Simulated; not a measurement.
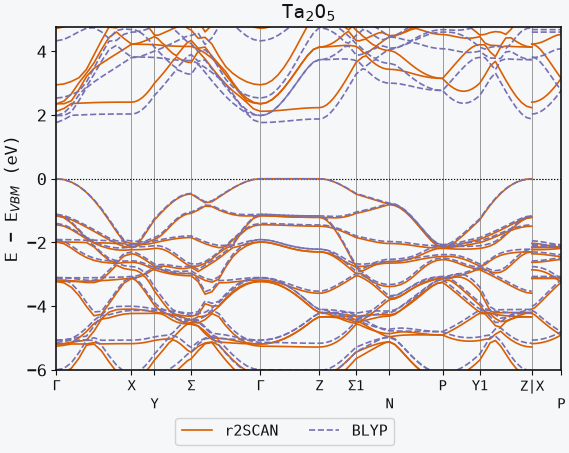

Band structures of Ta₂O₅, space group I4/mmm, 7 atoms in the primitive cell (a = 5.303 Å, c = 9.587 Å (tetragonal axes)), by two methods on the same cell. Each is counted from its own valence-band top.

How do the methods compare?

r2SCAN gives a gap of 2.12 eV along the path and BLYP gives a gap of 1.77 eV along the path. Over the top 3 filled bands the two differ by 0.05 eV on average.

Settings. r2SCAN: built-in PAW, no spin polarisation, no spin-orbit coupling, 7×7×7 k mesh, 500 eV cutoff, Fermi-Dirac smearing of 0.05 eV. BLYP: built-in PAW, no spin polarisation, no spin-orbit coupling, 7×7×7 k mesh, 420 eV cutoff, Fermi-Dirac smearing of 0.05 eV.

In reduced coordinates of the cell that was run, X is (0.5, −0.5, 0), Y is (0.5, −0.5, 0.153), Σ is (0.327, −0.327, 0.327), Z is (0.5, 0.5, −0.5), Σ1 is (0.673, 0.327, −0.327), N is (0.5, 0, 0), P is (0.75, −0.25, −0.25) and Y1 is (0.847, 0.153, −0.5). Bands are joined in order of energy. The cell is at 2 GPa in BLYP and −4 GPa in r2SCAN. Spin-orbit coupling is left out, which matters for Ta. The PAW data sets were made with another functional. LDA, GGA and most meta-GGA functionals understate gaps. The cell comes from a database of computed structures, and whether it is the stable form of this composition wasn't checked.

Wall times with 7 atoms in the input: BLYP band structure, 6.8 s; r2SCAN band structure, 15 s. They ran on 4 threads of Arm Neoverse V2. Launch command: `dft run input.yaml --threads 4 --pin off --max-ram 11264MiB --backend cpu --events-out ev --progress --plain --runs-dir out`. Each time covers all that its run computed. The hosts were shared, so the times are rough. The program was a development build.
